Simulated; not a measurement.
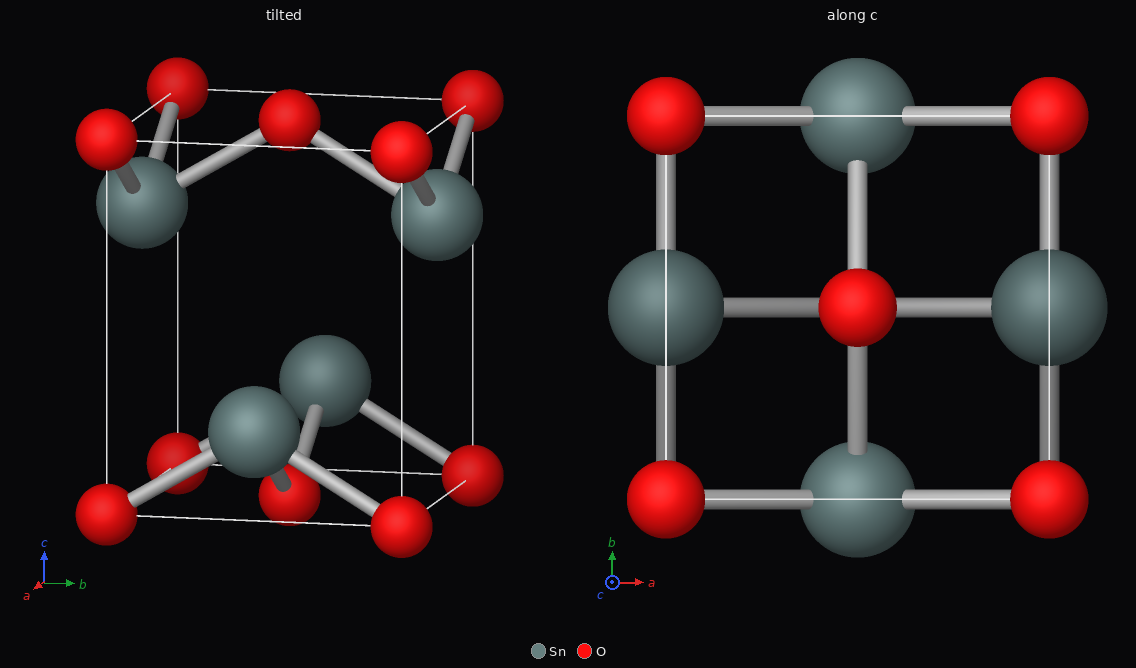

Ball-and-stick drawing of the structure, looking slightly off an axis and along the c axis. The conventional unit cell is outlined; an atom on or near a face, edge or corner is repeated at each equivalent position.

SnO, space group P4/nmm (No. 129), a = 3.831 Å, b = 3.831 Å, c = 4.806 Å, α = 90.00°, β = 90.00°, γ = 90.00°. Its origin is a structure listed in the Materials Project. The cell was then strained or its atoms displaced on purpose. A calculation with the program used it as input.

This one geometry was computed with an electronic-structure code (DFT, plane waves, PAW) at four levels of theory: r2SCAN with spin-orbit coupling, r2SCAN, PBE and HSE06.

Question: Which level gives the highest pressure at this volume, and what does that say about its equilibrium volume?

Answer: Highest: PBE (3.7 GPa), which points to the largest equilibrium volume. Lowest, with the smallest volume: r2SCAN with spin-orbit coupling (-0.4 GPa), r2SCAN (-0.4 GPa) and HSE06 (-0.7 GPa). Levels within 0.5 GPa of each other can't be told apart.

Question: How does the band gap change with the level of theory?

Answer: PBE: a gap of 0.17 eV, indirect; r2SCAN with spin-orbit coupling: a gap of 0.30 eV, indirect; r2SCAN: a gap of 0.31 eV, indirect; HSE06: a gap of 0.55 eV, indirect.

Question: Collect the results in a table.

Answer:
| level | cutoff (eV) | k-mesh of the run's cell | gap (eV) | pressure (GPa) |
| --- | --- | --- | --- | --- |
| r2SCAN with spin-orbit coupling | 500 | 6×6×6 | 0.30 | -0.4 |
| r2SCAN | 500 | 6×6×6 | 0.31 | -0.4 |
| PBE | 420 | 6×6×6 | 0.17 | 3.7 |
| HSE06 | 420 | 4×4×4 | 0.55 | -0.7 |

Gaps are taken on the k-mesh, the band path or extra points of each run.

Run times: 4 timed runs behind this (inputs of 4 atoms) took 1.7 to 26 s of wall time each, on 2 threads of AMD EPYC 7R13 (Zen 3), plus one NVIDIA H100 GPU for 2 of the runs. For example: PBE single point, 1.7 s on 2 threads; r2SCAN single point, 4.2 s on 2 threads; HSE06 single point, 26 s on one NVIDIA H100 GPU, with 2 threads. This isn't a like-for-like benchmark. The hosts were shared, so the times are rough. The program was a development build.
